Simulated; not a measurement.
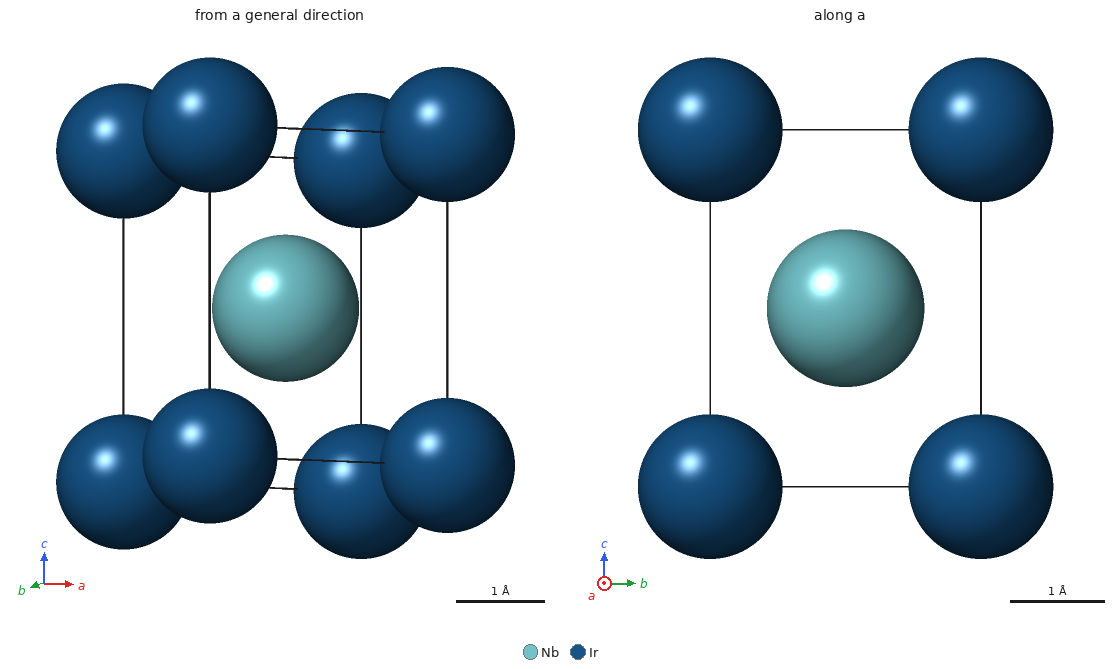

Crystal structure, spheres-only style, seen from a general direction and along the a axis. Lines trace the edges of the conventional unit cell.

Cell dimensions are a = 2.89 Å, b = 2.89 Å, c = 3.81 Å, α = 90.00°, β = 90.00°, γ = 90.00°.

### Formula?

NbIr. The cell holds 1 Nb, 1 Ir, counting shared atoms by their share.

### Name the space group.

P4/mmm (No. 123), with Nb on 1d and Ir on 1a.

### What is the name of this structure type?

CuAu (L1₀) type.

The model was built from a structure based on an entry of the Crystallography Open Database. It was relaxed with DFT PBE, scalar-relativistic, plane waves, PAW under a constraint or pressure on the cell, so some stress remains.

Timing: the PBE cell relaxation behind this (2 atoms in its input) took 36 s of wall time on one thread (processor not recorded). The program was a development build.
